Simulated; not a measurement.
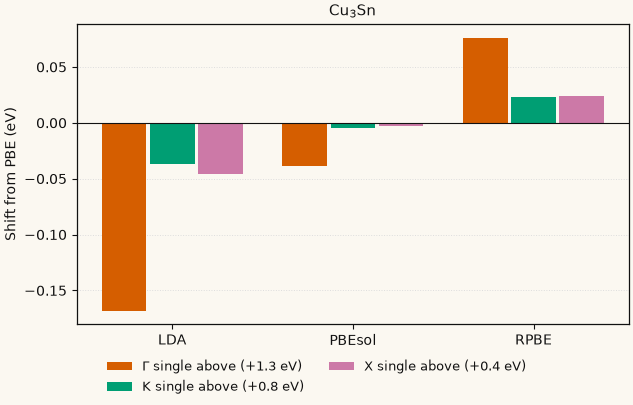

Levels near the Fermi level of Cu₃Sn, space group Fm-3m (No. 225), 4 atoms in the primitive cell (cubic a = 6.166 Å), a metal, by four methods on one cell, as shifts from PBE. Each level is counted from the Fermi level of its run and named by k point, degeneracy (spin aside) and side; the legend gives its PBE energy.

Which method departs most from PBE, and how?

LDA: it moves Γ single above by −0.17 eV, K single above by −0.04 eV and X single above by −0.05 eV. At these levels the other methods stay within 0.08 eV of PBE.

| method | Γ single above (eV) | K single above (eV) | X single above (eV) |
| --- | --- | --- | --- |
| LDA | 1.16 | 0.78 | 0.31 |
| PBE | 1.33 | 0.82 | 0.35 |
| PBEsol | 1.29 | 0.81 | 0.35 |
| RPBE | 1.41 | 0.84 | 0.38 |

Settings. LDA: built-in PAW, 8×8×8 k mesh, 420 eV cutoff, Fermi-Dirac smearing of 0.05 eV. PBE: built-in PAW, 8×8×8 k mesh, 420 eV cutoff, Fermi-Dirac smearing of 0.05 eV. PBEsol: built-in PAW, 8×8×8 k mesh, 420 eV cutoff, Fermi-Dirac smearing of 0.05 eV. RPBE: built-in PAW, 8×8×8 k mesh, 420 eV cutoff, Gaussian smearing of 0.05 eV. No run carries moments or holds spin-orbit coupling.

Spin-orbit coupling is left out, which matters for Sn. The cell comes from a database of computed structures, and whether it is the stable form of this composition wasn't checked. LDA, PBEsol and RPBE: the PAW data sets were made with another functional. The Fermi levels are those of this mesh and smearing.

Wall-clock times with 4 atoms in the input: PBE single point, 0.74 s; LDA single point, 1.7 s; RPBE single point, 2.8 s; PBEsol band structure, 10 s. They ran on 2 threads of various AMD EPYC and Arm Neoverse processors. Launch command of the longest: `dft run input.yaml --threads 2 --pin off --max-ram 5632MiB --backend cpu --events-out ev --progress --plain --runs-dir out`. This isn't a like-for-like benchmark. The hosts were shared with other jobs. The program was a development build.
